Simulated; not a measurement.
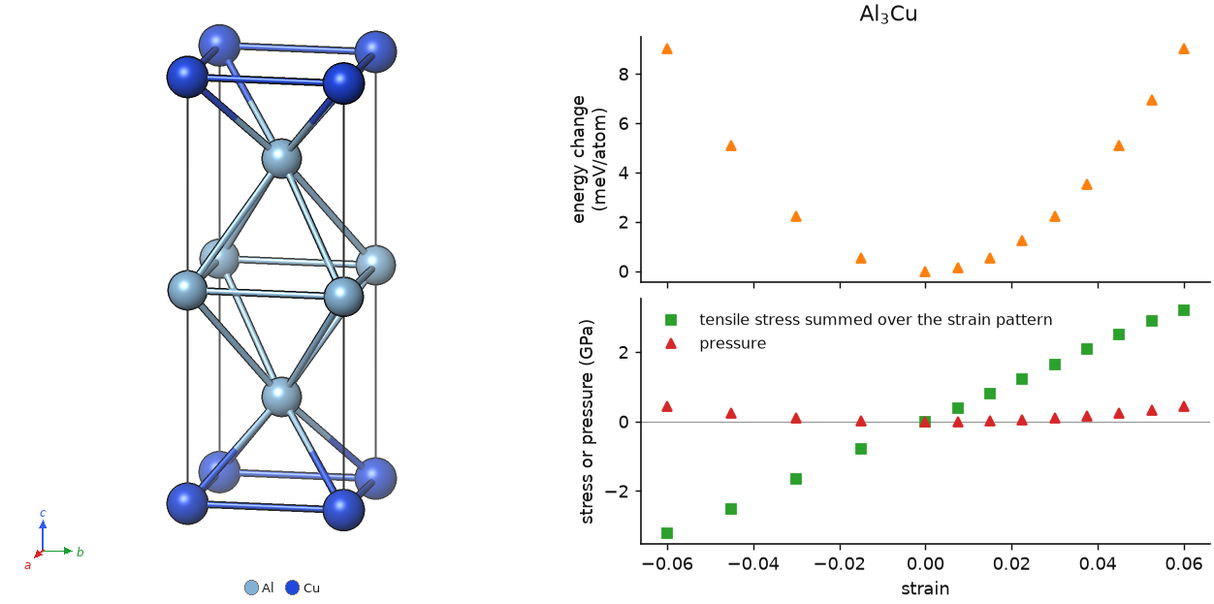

The plot gives the computed energy change, tensile stress summed over the strain pattern and pressure against strain for Al₃Cu, space group P4/mmm (No. 123). The cell is drawn beside the plot.

Structure:
```yaml
crystal:
  lattice:
    - [2.77968, 0.00000, 0.00000]
    - [0.00000, 2.77968, 0.00000]
    - [0.00000, 0.00000, 7.60296]
  atoms:
    - { symbol: Al, position: [0.00000, 0.00000, 0.50000] }
    - { symbol: Al, position: [0.50000, 0.50000, 0.22069] }
    - { symbol: Al, position: [0.50000, 0.50000, 0.77931] }
    - { symbol: Cu, position: [0.00000, 0.00000, 0.00000] }
```

Method: homogeneous strain of a crystal along one Voigt pattern with engineering shear, fractional coordinates fixed, by plane-wave density functional theory with PAW datasets, free energies less that of the undisturbed cell, pressure positive in compression; scalar-relativistic. Level: PBEsol, no spin polarisation.

```tsv
setting	value
wave cutoff	420 eV
k mesh	18×18×6
occupations	Gaussian
smearing width	0.15 eV
k shift	(0, 0, 0) (mesh steps)
start	relaxed
strain pattern	(0, 0, 0, 0, 1, 0) (xx yy zz yz xz xy with engineering shear)
```

The points at strain −0.045, −0.015, 0.03 and 0.06 follow from computed ones by symmetry.

Q: Where does the curve of the energy change have its lowest point?

A: The lowest computed point is at strain 0.0000 (0.00 meV/atom).

Q: How does the tensile stress summed over the strain pattern vary with strain?

A: It rises from −3.209 GPa at strain −0.0600 to 3.209 GPa at 0.0600, and changes sign near 0.000.

Run times: 9 of the runs behind this (PBEsol single point; inputs of 4 atoms) needed 36 to 90 s of wall time each (median 63 s), on 1 to 2 threads of AMD EPYC (Zen 3) or Arm Neoverse N1. Launch command of the longest: `dft run input.yaml --threads 1 --pin off --max-ram 2560MiB --backend cpu --events-out ev --progress --plain --runs-dir out`. The hosts were shared with other jobs. The program was a development build.
